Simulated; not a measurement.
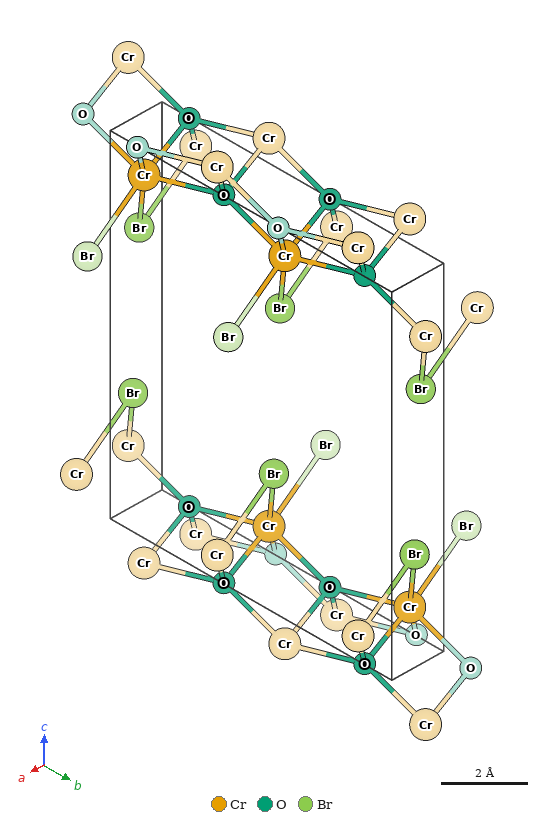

Figure: ball-and-stick view slightly off an axis. Thin lines show the cell (the run's own, in a reduced setting), with boundary atoms drawn in all their periodic places. Neighbours across the faces are drawn wherever a bond reaches them, in fainter colours.

```yaml
crystal:
  lattice:
    - [0.00000, 3.24999, 0.00000]
    - [-7.76900, 0.00000, 0.00000]
    - [3.88450, 0.00000, 8.40653]
  atoms:
    - { symbol: Cr, position: [0.25000, 0.92600, 0.10200] }
    - { symbol: Cr, position: [0.25000, 0.42600, 0.10200] }
    - { symbol: Cr, position: [0.75000, 0.57400, 0.89800] }
    - { symbol: Cr, position: [0.75000, 0.07400, 0.89800] }
    - { symbol: O, position: [0.75000, 0.85750, 0.96500] }
    - { symbol: O, position: [0.75000, 0.35750, 0.96500] }
    - { symbol: O, position: [0.25000, 0.64250, 0.03500] }
    - { symbol: O, position: [0.25000, 0.14250, 0.03500] }
    - { symbol: Br, position: [0.75000, 0.03500, 0.32000] }
    - { symbol: Br, position: [0.75000, 0.53500, 0.32000] }
    - { symbol: Br, position: [0.25000, 0.46500, 0.68000] }
    - { symbol: Br, position: [0.25000, 0.96500, 0.68000] }
```

Electronic-structure method: DFT, PAW plane waves, PBE. Parameters: an energy cutoff of 420 eV, k-points about 0.32 Å⁻¹ apart, Methfessel-Paxton smearing of 0.037 eV, collinear spins. The state is antiferromagnetic.

### List the Bader charges.

Cr +1.62 e; Br -0.47 e; O -1.15 e.

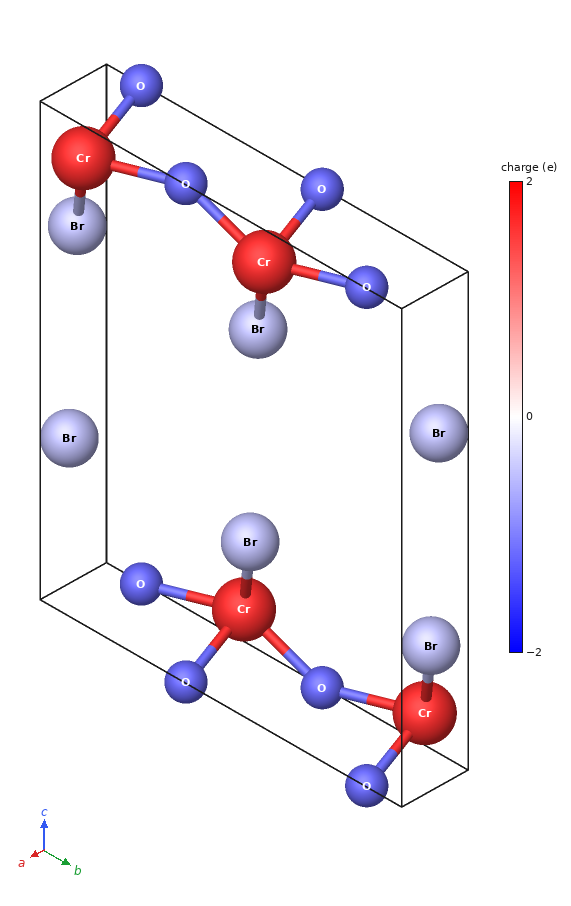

The atoms coloured by those charges.

The structure is a structure as deposited in the Crystallography Open Database, scaled to 101.7 % of the listed volume; no relaxation was done. An electronic-structure calculation with the program was run on it.

At this level of theory the cell isn't at rest (forces up to 1.1 eV/Å), so its distances can differ from those at equilibrium, the more so the softer the solid, and its magnetic state may change on relaxation.

Cost: the run behind this (12 atoms in its input) took 51 s of wall time on 2 threads (processor not recorded). The program was a development build.
